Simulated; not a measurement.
System: TiSi, space group Cmmm (No. 65).

Starting cell:
```xyz
2
Lattice="1.8027 -2.0663 0.0000 1.8027 2.0663 0.0000 0.0000 0.0000 3.7927" Properties=species:S:1:pos:R:3 pbc="T T T"
Ti    1.8027    0.0000    0.0000
Si    0.0000    0.0000    1.8964
```

Method: all atoms of one element of a crystal moved along a line, all else fixed, by plane-wave density functional theory with PAW datasets, free energies less that of the undisturbed cell, pressure positive in compression; scalar-relativistic. Level: PBEsol, no spin polarisation.

- wave cutoff: 420 eV
- k mesh: 22×22×16
- occupations: Gaussian
- smearing width: 0.15 eV
- k shift: (0, 0, 0) (mesh steps)
- start: relaxed
- moved element: Si
- direction: (0.7071, −0.7071, 0) (Cartesian unit vector)

Describe the result: the energy change, force along the direction (sum over moved atoms) and pressure against displacement. The displacement takes the values −0.100, −0.050, 0.000, 0.025, 0.075 Å.

The energy rises on both sides of the starting structure, which is therefore a minimum along this path. The energy change is 0.0189 eV/cell at displacement −0.100 Å and 0.0106 eV/cell at 0.075 Å; the lowest computed point is at displacement 0.000 Å (0.0000 eV/cell). The force along the direction (sum over moved atoms) falls from 0.3787 eV/Å at displacement −0.100 Å to −0.2839 eV/Å at 0.075 Å, and changes sign near 0.000 Å. The pressure goes from 0.409 GPa at displacement −0.100 Å to 0.241 GPa at 0.075 Å, not monotonically, with a low of 0.024 GPa at 0.000 Å.

```tsv
displacement (Å)	energy change (eV/cell)	force along the direction (sum over moved atoms) (eV/Å)	pressure (GPa)
-0.100	0.0189	0.3787	0.409
-0.050	0.0047	0.1892	0.121
0.000	0.0000	0.0000	0.024
0.025	0.0012	-0.0946	0.049
0.075	0.0106	-0.2839	0.241
```

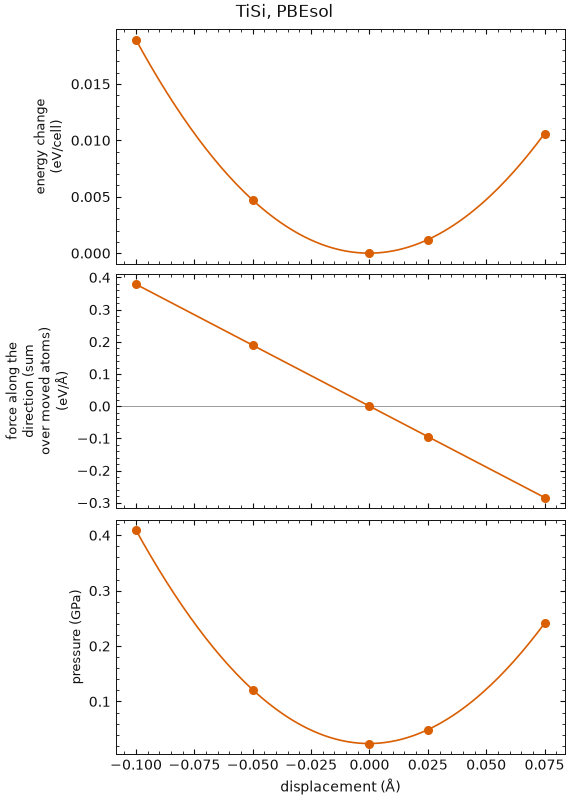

Run times: 5 of the runs behind this (PBEsol single point; inputs of 2 atoms) took 24 to 88 s of wall time each (median 59 s), on one thread of AMD EPYC 7R43 (Zen 3). Launch command: `dft run input.yaml --threads 1 --pin off --max-ram 2560MiB --backend cpu --events-out ev --progress --plain --runs-dir out`. The hosts were shared, so the times are rough. The program was a development build.
